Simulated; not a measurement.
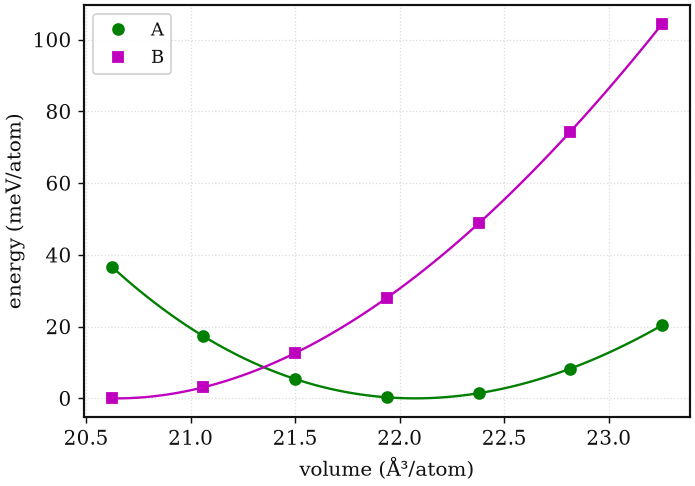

The figure compares two calculations of the energy against volume, each curve from its own zero. The first is for Hf, space group P6/mmm (No. 191).

The cell holds 3 atoms.

Calculation: all-electron LAPW DFT, no spin polarisation; energies at scaled volumes of the given cell, shape and fractions fixed, counted from the fit's minimum, third-order Birch-Murnaghan fit. Level: LDA.

- k mesh: 6×6×9
- occupations: Fermi–Dirac
- smearing width: 0.05 eV
- potentials: all electron LAPW, scalar relativistic
- program settings: basis error eV/atom 0.002

In the second, the level changes from LDA to r2SCAN.

Which of A and B is the second calculation, and what did the change do?

A. The equilibrium volume rises from 20.64 to 22.07 Å³/atom (+6.9 %) and the bulk modulus falls from 121 to 112 GPa (−7.4 %).

For LDA, limits of the calculation: the fit and the printed pressures may not fully agree, or the minimum may lie near the end of the range; the atomic fractions, and in a volume scan the shape, are frozen while scaling, which makes layered, chain and framework solids too stiff.

For r2SCAN, limits of the calculation: the atomic fractions, and in a volume scan the shape, are frozen while scaling, which makes layered, chain and framework solids too stiff.

V0 and the bulk modulus come from third-order Birch–Murnaghan fits.

Wall time of the runs with 3 atoms in the input: LDA equation of state, 2.1 min; r2SCAN equation of state, 2.4 min. They ran on 2 threads of Arm Neoverse V2. Each time covers all that its run computed. The hosts were shared, so the times are rough. The program was a development build.
